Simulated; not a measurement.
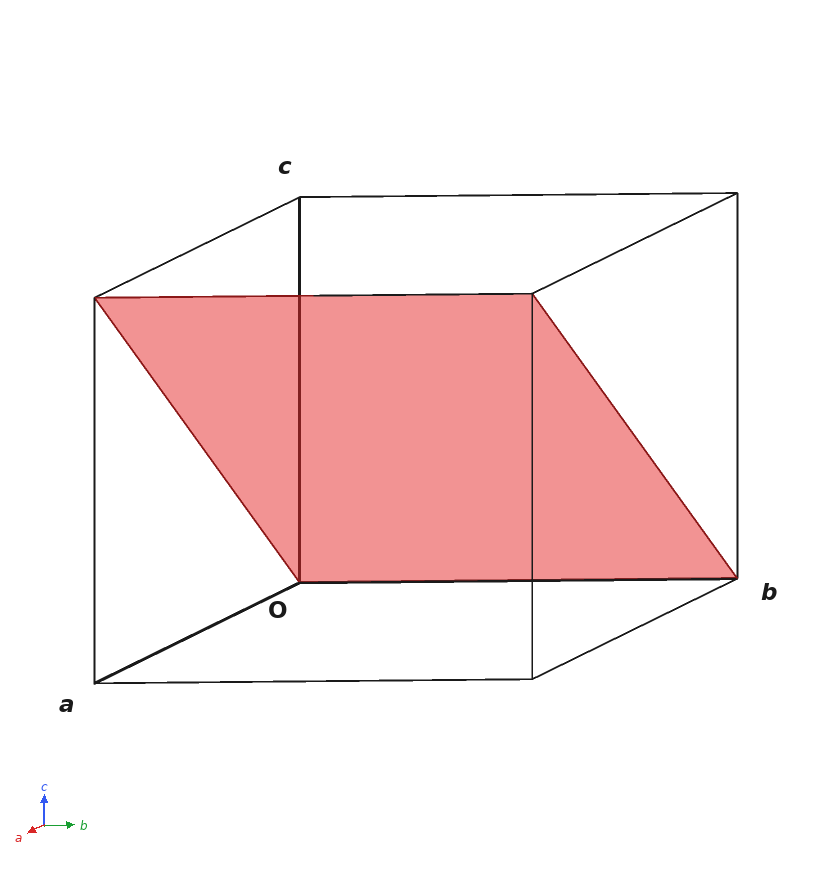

For Mo, coordinates from a relaxation with DFT PBE, scalar-relativistic, plane waves, PAW: every member of one family of equally spaced planes, hx + ky + lz = a whole number, that cuts the unit cell is shaded (one member passes through the origin O). Symmetry computed with spglib at a tolerance of 0.002 Å; standard conventional cell.

a = 2.770 Å, b = 2.770 Å, c = 2.526 Å, α = 90.00°, β = 90.00°, γ = 120.00°.

> Index the planes.

(1 0 −1), in four indices (1 0 −1 −1); the opposite sign names the same planes. The member next to the origin meets the axes a at 1, b never, c at −1.

> What is the spacing?

d = 1.740 Å.

Time and hardware: a run of the PBE cell relaxation behind this took 29 s on one thread of Intel Xeon Platinum 8488C (Sapphire Rapids). Shared host; development build.
